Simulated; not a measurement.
**What a change does: geometry relaxation on SnO**

System: SnO (slab, 4 atoms in the cell).
Method of run A: DFT PBE+D3(BJ), scalar-relativistic, plane waves, PAW, PAW set soft_1, no spin polarisation.

The structure derives from an entry of the Crystallography Open Database. Text and figures count atoms from 1; the logs count them from 0 in places.

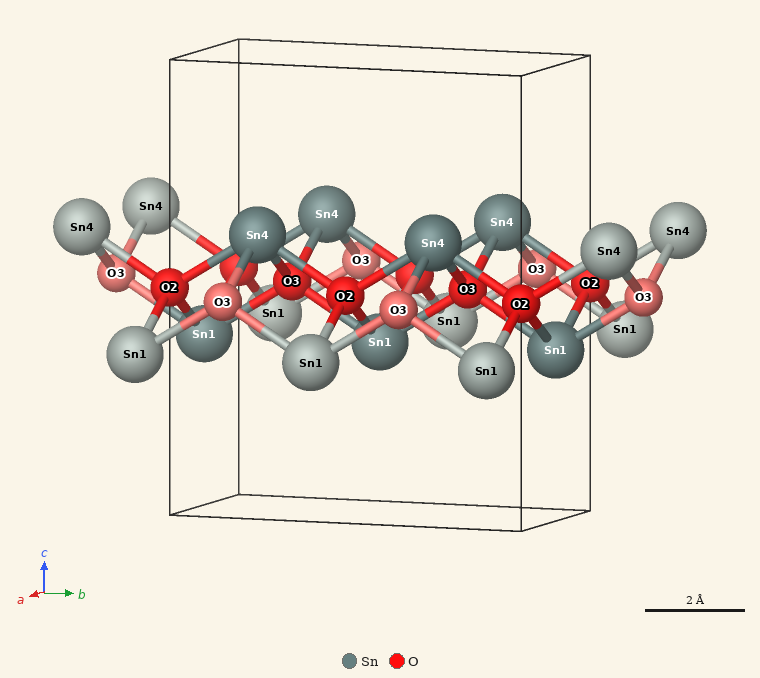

Fig. 1: The starting structure (ball-and-stick view of the 1 × 2 repeat of the cell, with the vacuum cut short, seen slightly off an axis; neighbours outside the cell are drawn fainter; atoms are numbered from 1 in the order of the input). An atom can appear more than once, as a periodic image.

Input, run A:
```yaml
crystal:
  lattice:
    - [3.8363720732, 0.0, 0.0]
    - [0.0, 3.8363720732, 0.0]
    - [0.0, 0.0, 30.6319094627]
  atoms:
    - { symbol: Sn, position: [0.5, 0.0, 0.4621970231] }
    - { symbol: O, position: [0.0, 0.0, 0.5] }
    - { symbol: O, position: [0.5, 0.5, 0.5] }
    - { symbol: Sn, position: [0.0, 0.5, 0.5378029769] }
  periodic: [true, true, false]
basis:
  ecutwfc: 420
kpoints:
  mp_grid: { grid: [6, 6, 1] }
hamiltonian:
  xc: pbe
  pseudopotentials: { kind: paw, paw: { folder: soft_1 } }
  dispersion: d3bj
scf:
  occupations: { method: gaussian, width: 0.02 }
output:
  forces: true
  stress: true
  eigenvalues: true
relax:
  adjacent_minimum: "off"
  f_tol: 0.005
  max_steps: 80
  cell: { stress_2d_tol: 0.02 }
```

Launched with:
```bash
dft run input.yaml --threads 1 --pin off --max-ram 3072MiB --backend cpu --events-out ev --progress --plain --runs-dir out
```

Hardware: 1 thread of AMD EPYC (Zen 5), 32 GiB of memory available, shared host.

Output, shortened to warnings, some set-up lines, iterations and results (run A):
```
Basis set: ecut = 420 eV, 8871 PW (Γ), exchange–correlation on 54×54×432 points (8 copies of the dense FFT grid, shifted against one another)
Symmetry: 16 space group operations
k-points: 10 of 36
Initial density: superposition of atomic densities (neutral atoms: chi_scale 0, normalization atom)
[...]
SCF iter   1: F=—  HF=-13188.016161 eV  |F-HF|=—  |Δ(HF+E_count)|=         —  Δρ=5.56e-2  dr2=1.64e1  ethr=3.10e-3  ⟨swp⟩=10.2  Hψ=1476  notcnv=0
SCF iter   2: F=—  HF=-13186.205076 eV  |F-HF|=—  |Δ(HF+E_count)|=    1.81e0  Δρ=5.30e-2  dr2=1.17e1  ethr=3.10e-3  ⟨swp⟩=6.2  Hψ=851  notcnv=0
SCF iter   3: F=—  HF=-13184.035273 eV  |F-HF|=—  |Δ(HF+E_count)|=    2.17e0  Δρ=8.67e-3  dr2=3.76e-1  ethr=3.10e-3  ⟨swp⟩=5.6  Hψ=736  notcnv=0
SCF iter   4: F=—  HF=-13183.992188 eV  |F-HF|=—  |Δ(HF+E_count)|=   4.31e-2  Δρ=3.67e-3  dr2=9.21e-2  ethr=9.40e-4  ⟨swp⟩=3.5  Hψ=484  notcnv=0
SCF iter   5: F=—  HF=-13183.978112 eV  |F-HF|=—  |Δ(HF+E_count)|=   1.41e-2  Δρ=1.28e-3  dr2=1.38e-2  ethr=2.30e-4  ⟨swp⟩=3.5  Hψ=402  notcnv=0
[... 45 lines ...]
SCF iter   5: F=—  HF=-13183.982842 eV  |F-HF|=—  |Δ(HF+E_count)|=   1.95e-9  Δρ=4.43e-7  dr2=3.99e-10  ethr=3.20e-11  ⟨swp⟩=3.0  Hψ=385  notcnv=0
SCF iter   6: F=—  HF=-13183.982842 eV  |F-HF|=—  |Δ(HF+E_count)|=  2.73e-11  Δρ=9.34e-8  dr2=1.74e-11  ethr=1.00e-12  ⟨swp⟩=3.3  Hψ=563  notcnv=0
SCF iter   7: F=-13183.982842 eV  HF=-13183.982842 eV  |F-HF|=5.64e-11  |Δ(HF+E_count)|=  1.09e-11  Δρ=2.64e-8  dr2=2.13e-12  ethr=1.00e-12  ⟨swp⟩=11.0  Hψ=1702  notcnv=0
SCF 6 converged in 7 iterations: F = -13183.982842 eV  dr2 = 2.13e-12
relax step   6: F+E_penalty+E_count = -13183.98284233 eV  Δ(F+E_penalty+E_count) = +6.868e-4 eV  max|allowed force component| = 9.286e-5 eV/Å  Δτ_max = 0.0000 Å  P = -0.013 …
basis re-selected at this cell: Δ(F+E_penalty+E_count) = +6.868e-4 eV, ΔP = -0.010 N/m vs the last step (what re-selecting the basis moved, of the pressure what is left beyond the Pulay correction that the steps carried, after the strain that the cell walked since its last selection, with what the …
SCF converged after 7 iterations
Free energy (F): -13183.982842 eV
Harris-Foulkes:  -13183.982842 eV  (|F-HF|=5.64e-11)
Internal energy: -13183.982842 eV  (E = F + TS)
E sigma→0 (E₀):  -13183.982842 eV
Fermi energy:    -3.847472 eV
--- Per-component energies (eV) ---
  E_band       = -741.535059
  E_kinetic    = 670.834793
  E_local      = -66431.101049  (includes V_loc(G=0)·N_el)
  E_nonlocal   = 394.991070
  E_hartree    = 32848.480832
  E_xc         = -393.972736
  E_vxc        = -341.600142  (∫ρ·V_xc dr)
  E_paw        = -9063.102620  (= ΣΔE_a)
  E_vpaw       = -731.623478  (= ΣTr[D̂ρ^β])
  E_aug_tail   = 0.002091  (compensation charges beyond the density's cutoff)
  E_ewald      = 28790.433222
  E_disp       = -0.548445  (pairwise vdW)
  E_smearing   = -0.000000  (= −TS)
  E_closure    = 0.000000  (closes the sum)
  Σ components = -13183.982842   (vs F -13183.982842, Δ=0.00e0)
--- Forces (eV/Å), atoms counted from 1 ---
  atom   1  Sn     0.00000000     0.00000000     0.00009286
  atom   2  O      0.00000000     0.00000000     0.00000000
  atom   3  O      0.00000000     0.00000000     0.00000000
  atom   4  Sn     0.00000000     0.00000000    -0.00009286
  max |Σ_I F_I| component: 0.00e0 eV/Å
--- 2D stress c σ (N/m, compression-positive) ---
       -0.013075       0.000000       0.000000
        0.000000      -0.013075       0.000000
        0.000000       0.000000       0.000000
  P = ½ c Tr σ = -0.0131 N/m
  ° read free of the cell's end (the report's vacuum.weakly_bound_levels)
--- Relaxed structure (5 steps of the walk, 4 accepted, 1 SCFs on fresh bases) ---
  F+E_penalty+E_count = -13183.98284233 eV   max|allowed force component| = 9.286e-5 eV/Å   (the final SCF, on the basis selected at the relaxed cell)
  cell:  # Å, volume = 447.0331 Å³
    - [3.8201712201105034, -2.0476150065513505e-34, 0.0]
    - [-2.0476150065513505e-34, 3.8201712201105034, 0.0]
    - [0.0, 0.0, 30.6319094627]
  atoms:
    - { symbol: Sn, position: [0.5, -1.9610099598570462e-37, 0.46142853257118865] }
[...]
```

The input of run B differs as follows (lines with − go, lines with + come):
```diff
-    - { symbol: Sn, position: [0.5, 0.0, 0.4621970231] }
-    - { symbol: O, position: [0.0, 0.0, 0.5] }
-    - { symbol: O, position: [0.5, 0.5, 0.5] }
-    - { symbol: Sn, position: [0.0, 0.5, 0.5378029769] }
+    - { symbol: Sn, position: [0.5, 0.0, 0.4621970231], spin: 3.0 }
+    - { symbol: O, position: [0.0, 0.0, 0.5], spin: 2.0 }
+    - { symbol: O, position: [0.5, 0.5, 0.5], spin: 1.0 }
+    - { symbol: Sn, position: [0.0, 0.5, 0.5378029769], spin: 2.0 }
-  mp_grid: { grid: [6, 6, 1] }
+  mp_grid: { grid: [6, 6, 1], shift: [0.5, 0.5, 0.0] }
+magnetization:
+  spin_polarized: true
```

Predict how the results change.

With the same functional and potentials, run B lies 0.02 meV per atom higher (other lines of the input change too). The gap on the mesh goes from 3.11 to 3.07 eV. With spin allowed, the absolute moment of the cell comes to 0.00 μB. The SCF takes 63 iterations over all geometry steps against 43. The irreducible k-points go from 10 to 9. On the same kind of shared host run B took about 3.9 times as long.

Output, shortened to warnings, some set-up lines, iterations and results (run B):
```
WARN: the starting moments were not kept: the SCF closed with an absolute magnetisation of 2.3e-6 μB, where they sum to 8 μB in size (4 sites). That is at most 0.1 of that sum. Measured as dr2_m measures the in/out step, that magnetisation stands 1.4e-12 eV from none, at or under the dr2_threshold of 1.0e-7 eV: it is no larger than a step whose dr2_m would equal this threshold. The system may …
Basis set: ecut = 420 eV, 8871 PW (Γ), exchange–correlation on 54×54×432 points (8 copies of the dense FFT grid, shifted against one another)
Symmetry: 4 space group operations
k-points: 9 of 36
Initial density: superposition of atomic densities (neutral atoms: chi_scale 0, normalization atom)
[...]
SCF iter   1: F=—  HF=-13184.324977 eV  |F-HF|=—  |Δ(HF+E_count)|=         —  Δρ=7.00e-2 (↑4.71e-2 ↓7.00e-2)  dr2=1.60e1  dr2_m=1.16e1  M=0.000 μB ∫|m|=0.559 μB  β_m=0.30  …
SCF iter   2: F=—  HF=-13182.364353 eV  |F-HF|=—  |Δ(HF+E_count)|=    1.96e0  Δρ=3.91e-2 (↑3.91e-2 ↓3.70e-2)  dr2=6.79e-1  dr2_m=5.76e0  M=0.000 μB ∫|m|=0.525 μB  β_m=0.30  …
SCF iter   3: F=—  HF=-13183.121687 eV  |F-HF|=—  |Δ(HF+E_count)|=   7.57e-1  Δρ=2.73e-2 (↑2.73e-2 ↓2.68e-2)  dr2=2.81e-1  dr2_m=2.93e0  M=0.000 μB ∫|m|=0.420 μB  β_m=0.30  …
SCF iter   4: F=—  HF=-13183.535946 eV  |F-HF|=—  |Δ(HF+E_count)|=   4.14e-1  Δρ=1.94e-2 (↑1.94e-2 ↓1.90e-2)  dr2=3.46e-2  dr2_m=1.51e0  M=0.000 μB ∫|m|=0.314 μB  β_m=0.30  …
SCF iter   5: F=—  HF=-13183.744175 eV  |F-HF|=—  |Δ(HF+E_count)|=   2.08e-1  Δρ=1.38e-2 (↑1.37e-2 ↓1.38e-2)  dr2=1.63e-2  dr2_m=7.78e-1  M=0.000 μB ∫|m|=0.254 μB  β_m=0.30  …
[... 65 lines ...]
SCF iter   6: F=—  HF=-13183.982780 eV  |F-HF|=—  |Δ(HF+E_count)|=  5.91e-10  Δρ=9.55e-8 (↑9.24e-8 ↓9.55e-8)  dr2=1.38e-10  dr2_m=1.66e-14  M=0.000 μB ∫|m|=0.000 μB  β_m=0.50 …
SCF iter   7: F=—  HF=-13183.982780 eV  |F-HF|=—  |Δ(HF+E_count)|=  1.44e-10  Δρ=2.50e-8 (↑2.50e-8 ↓2.47e-8)  dr2=5.34e-12  dr2_m=1.16e-14  M=0.000 μB ∫|m|=0.000 μB  β_m=0.59 …
SCF iter   8: F=-13183.982780 eV  HF=-13183.982780 eV  |F-HF|=1.00e-10  |Δ(HF+E_count)|=  4.00e-11  Δρ=1.69e-8 (↑1.69e-8 ↓1.56e-8)  dr2=3.53e-12  dr2_m=2.38e-15  M=0.000 μB …
SCF 6 converged in 8 iterations: F = -13183.982780 eV  dr2 = 3.53e-12
relax step   6: F+E_penalty+E_count = -13183.98278048 eV  Δ(F+E_penalty+E_count) = +7.354e-4 eV  max|allowed force component| = 1.087e-4 eV/Å  Δτ_max = 0.0000 Å  P = -0.013 …
basis re-selected at this cell: Δ(F+E_penalty+E_count) = +7.354e-4 eV, ΔP = -0.011 N/m vs the last step (what re-selecting the basis moved, of the pressure what is left beyond the Pulay correction that the steps carried, after the strain that the cell walked since its last selection, with what the …
SCF converged after 8 iterations
Magnetization: 0.0000 μB (20.0000 up, 20.0000 down)
Absolute magnetization: 0.0000 μB (∫|ρ↑−ρ↓|, with the PAW one-centre terms)
Spin contamination: 0.0000 ħ² per cell (⟨S²⟩ above its minimum at these occupations)
Per-site moments (μB) at R_I (Å): [(7.774678056550937e-10, 0.9264694990931249), (6.392636694392388e-9, 0.9264692316596339), (-1.1907649693443942e-8, 0.9264692312305667), (5.357746080302301e-10, 0.9264692312305667)]
Free energy (F): -13183.982780 eV
Harris-Foulkes:  -13183.982780 eV  (|F-HF|=1.00e-10)
Internal energy: -13183.982780 eV  (E = F + TS)
E sigma→0 (E₀):  -13183.982780 eV
Fermi energy:    -3.878784 eV
--- Per-component energies (eV) ---
  E_band       = -741.529273
  E_kinetic    = 670.834939
  E_local      = -66429.882882  (includes V_loc(G=0)·N_el)
  E_nonlocal   = 394.990760
  E_hartree    = 32847.874455
  E_xc         = -393.972993
  E_vxc        = -341.600417  (∫ρ·V_xc dr)
  E_paw        = -9063.102056  (= ΣΔE_a)
  E_vpaw       = -731.622686  (= ΣTr[D̂ρ^β])
  E_aug_tail   = 0.002091  (compensation charges beyond the density's cutoff)
  E_ewald      = 28789.821339
  E_disp       = -0.548434  (pairwise vdW)
  E_smearing   = -0.000000  (= −TS)
  E_closure    = 0.000000  (closes the sum)
  Σ components = -13183.982780   (vs F -13183.982780, Δ=0.00e0)
--- Forces (eV/Å), atoms counted from 1 ---
  atom   1  Sn     0.00000000     0.00000000     0.00010864
  atom   2  O      0.00000000     0.00000000    -0.00000881
  atom   3  O      0.00000000     0.00000000    -0.00000881
  atom   4  Sn     0.00000000     0.00000000    -0.00009119
  max |Σ_I F_I| component: 1.70e-7 eV/Å
--- 2D stress c σ (N/m, compression-positive) ---
       -0.013182       0.000000       0.000000
        0.000000      -0.013182       0.000000
        0.000000       0.000000       0.000000
  P = ½ c Tr σ = -0.0132 N/m
  ° read free of the cell's end (the report's vacuum.weakly_bound_levels)
[...]
```

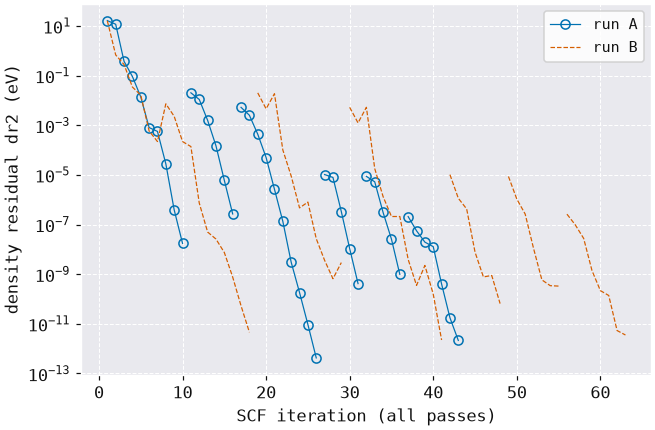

Fig. 2: Convergence of the two runs: density residual dr2 against the SCF iteration. A break in a curve parts two SCF passes. Run A takes 43 iterations in all, and run B takes 63.

The two runs side by side:

| quantity | run A | run B |
| --- | --- | --- |
| outcome | converged | converged |
| free energy per atom (eV) | −3295.9957 | −3295.9957 |
| gap on the mesh (eV) | 3.11 | 3.07 |
| work function (eV) | 3.85 | – |
| largest force (eV/Å) | 0.000 | 0.000 |
| SCF iterations | 43 | 63 |
| irreducible k-points | 10 | 9 |
| net moment of the cell (μB) | – | 0.00 |
| absolute moment of the cell (μB) | – | 0.00 |
| wall time (shared host) | 18 s | 71 s |

For run B: Warnings: starting moments were lost or changed.
